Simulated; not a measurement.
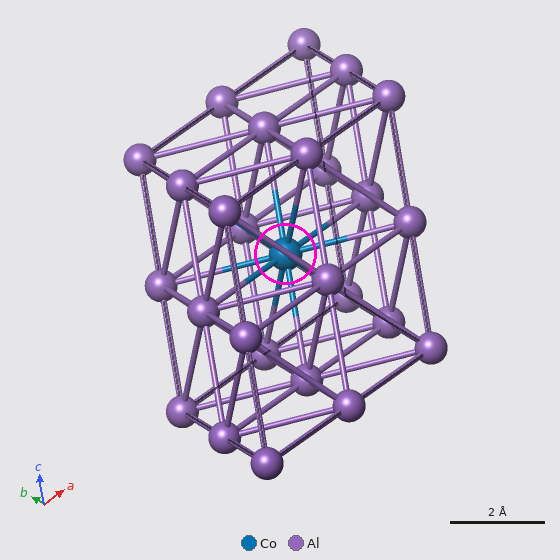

A ball-and-stick picture of a crystal structure, seen slightly off an axis. The wireframe shows the supercell. The host is Al, in a cell of 8 sites, and the cell is neutral. A ring marks the defect's site.

What defect is present?

Answer. Cobalt on an aluminium site (a substitutional impurity). It is bonded to twelve Al in a cuboctahedral arrangement at about 2.9 Å.

Level of theory and settings: unnamed code, DFT PBE, scalar-relativistic, plane waves, PAW, 420 eV cutoff, Brillouin-zone sampling on a 6×6×6 mesh, Gaussian smearing of 0.1 eV, collinear spins.

Is a magnetic moment found?

Answer. No net moment in this solution.

The atoms were relaxed in the host's cell with DFT PBE, scalar-relativistic, plane waves, PAW.

A run of the PBE relaxation behind this (8 atoms in its input) took 8.3 s of wall time on 4 threads of Arm Neoverse N1, with a peak memory of 0.51 GiB. The machine was shared, so the time is rough. The program was a development build.
